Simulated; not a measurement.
System: MgSi54O (cell charge +1, with a compensating background) (cell with a defect).

MgSi54O (cell charge +1, with a compensating background) (cell with a defect), 56 atoms, a = 11.60 Å, b = 11.60 Å, c = 11.60 Å, α = 60.00°, β = 60.00°, γ = 60.00°.

The program warned that a starting moment wasn't kept; spin-polarised, but the moments vanished.

Method: DFT PBE, scalar-relativistic, plane waves, PAW.

> What can the converged valence pseudo-density and electron localisation function tell about the bonding?

Si–O (1.79 Å): ρ is about 0.86 e/Å³ halfway; the ELF peaks at about 0.85 between the atoms (a shared but strongly polarised pair).
Mg–O (2.29 Å): ρ is about 0.22 e/Å³ halfway; the ELF peaks at about 0.80 in the valence shell of O, 0.6 Å from its nucleus, and is about 0.20 at the midpoint (a closed-shell, largely ionic contact).
Si–Si (2.32 Å): ρ at the midpoint is about 0.59 e/Å³; the ELF peaks at about 0.95 between the atoms.
Mg–Si (2.47 Å): ρ at the midpoint is about 0.26 e/Å³; the ELF peaks at about 0.65 in the valence shell of Si, 1.0 Å from its nucleus, and is about 0.50 at the midpoint.

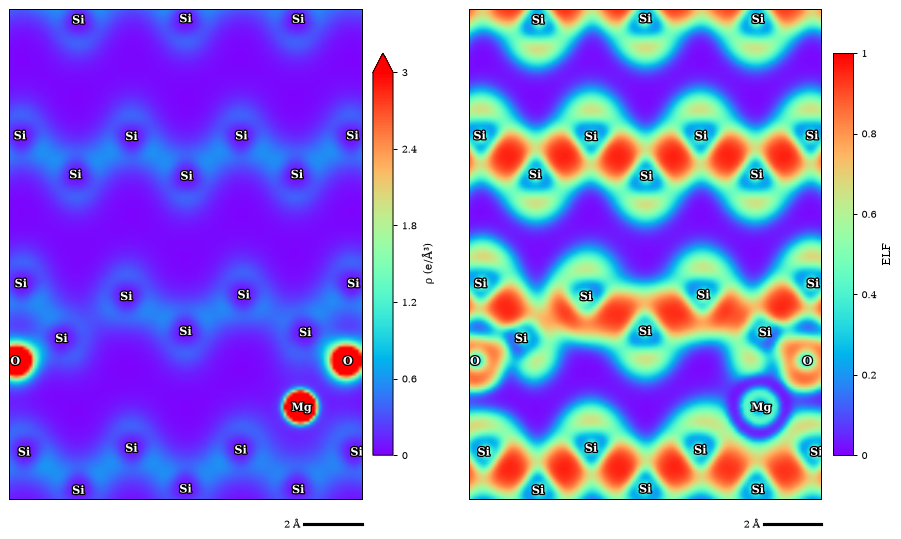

Computed valence pseudo-density and electron localisation function on the (011̄) plane of the calculation cell, in this order. 

In a PAW calculation such maps are meaningful between the atoms, not at the nuclei.

The PBE relaxation behind this (56 atoms in its input) took 3.1 min (wall time) on 8 threads of Intel Xeon Platinum 8259CL (Skylake/Cascade Lake), with a peak memory of 8.6 GiB. Command: `dft run input.yaml --threads 8 --pin off --max-ram 22528MiB --backend cpu --events-out ev --progress --plain --runs-dir out`. The host was shared, and the program was a development build.
